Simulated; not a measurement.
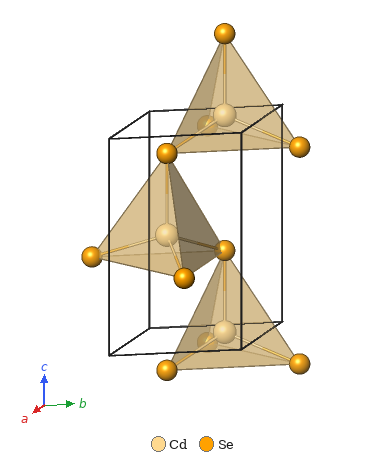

Crystal structure, polyhedral style, seen slightly off an axis. The conventional unit cell is outlined; an atom on or near a face, edge or corner is repeated at each equivalent position. Some atoms of the next cells are drawn as well.

CdSe, wurtzite, space group P6_3mc (No. 186), a = 4.383 Å, b = 4.383 Å, c = 7.154 Å, α = 90.00°, β = 90.00°, γ = 120.00°. The structure was taken from a structure as deposited in the Crystallography Open Database. Earlier steps of the study may have refined or changed the cell and positions. The program was used for an electronic-structure calculation on it.

This one geometry was computed with an electronic-structure code (DFT, plane waves, PAW) at three levels of theory: PBEsol, r2SCAN and PBE.

Question: Which level gives the highest pressure at this volume, and what does that say about its equilibrium volume?

Answer: Highest: PBE (0.0 GPa), which points to the largest equilibrium volume. Lowest, with the smallest volume: PBEsol (-2.6 GPa). Levels within 0.5 GPa of each other can't be told apart.

Question: How does the band gap change with the level of theory?

Answer: PBEsol: a gap of 0.42 eV, direct; PBE: a gap of 0.54 eV, direct; r2SCAN: a gap of 1.03 eV, direct.

Question: Collect the results in a table.

Answer:
| level | cutoff (eV) | k-mesh of the run's cell | gap (eV) | pressure (GPa) |
| --- | --- | --- | --- | --- |
| PBEsol | 420 | 12×12×6 | 0.42 | -2.6 |
| r2SCAN | 500 | 12×12×6 | 1.03 | -1.5 |
| PBE | 420 | 12×12×6 | 0.54 | 0.0 |

Gaps are taken on the k-mesh, the band path or extra points of each run.

Wall times with 4 atoms in the input: PBE single point, 3.1 min; PBEsol single point, 3.1 min; r2SCAN single point, 5.1 min. They ran on one thread of Arm Neoverse V2. Launch command: `dft run input.yaml --threads 1 --pin off --max-ram 2560MiB --backend cpu --events-out ev --progress --plain --runs-dir out`. The times give a sense of scale, and aren't a controlled comparison. The hosts were shared, and the program was a development build.
